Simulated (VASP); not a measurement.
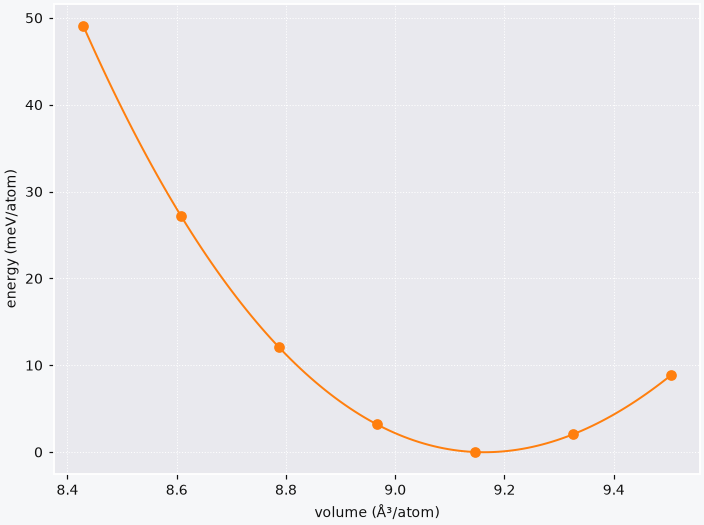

Plotted: energy against volume for BN, space group P6_3/mmc (No. 194).

Structure:
```
N B
1.0
     2.49824    0.00000    0.00000
    -1.24912    2.16354    0.00000
     0.00000    0.00000    6.63570
N B
2 2
Direct
  0.66667 0.33333 0.25000
  0.33333 0.66667 0.75000
  0.66667 0.33333 0.75000
  0.33333 0.66667 0.25000
```

Calculation (VASP 6.6.1): plane-wave DFT, no spin polarisation; energies at scaled volumes of the given cell, shape and fractions fixed, counted from the fit's minimum, third-order Birch-Murnaghan fit. Level: PBE.

k mesh 12×12×4; occupations Fermi–Dirac; smearing width 0.05 eV; potentials VASP PAW PBE potentials, recommended; wave cutoff 520 eV.

From this curve and the settings, what does the calculation give for the pressure at the same points?

The pressure falls from 22.67 GPa at volume 8.4286 Å³/atom to −8.24 GPa at 9.5046 Å³/atom, and changes sign near 9.16 Å³/atom.

```json
{"volume (Å³/atom)": "8.4286", "pressure (GPa)": "22.67"}
{"volume (Å³/atom)": "8.6079", "pressure (GPa)": "16.29"}
{"volume (Å³/atom)": "8.7872", "pressure (GPa)": "10.46"}
{"volume (Å³/atom)": "8.9666", "pressure (GPa)": "5.14"}
{"volume (Å³/atom)": "9.1459", "pressure (GPa)": "0.28"}
{"volume (Å³/atom)": "9.3252", "pressure (GPa)": "-4.17"}
{"volume (Å³/atom)": "9.5046", "pressure (GPa)": "-8.24"}
```

Note: the atomic fractions, and in a volume scan the shape, are frozen while scaling, which makes layered, chain and framework solids too stiff.

Wall time of the runs with 4 atoms in the input: PBE single point, 15 s; PBE equation of state (7 runs), 13 s to 1.8 min each. They ran on one MPI rank of Intel Xeon 6975P-C (Granite Rapids). Launch command: `mpirun -np 1 vasp_std > vasp.out`. This isn't a like-for-like benchmark. The hosts were shared, so the times are rough.
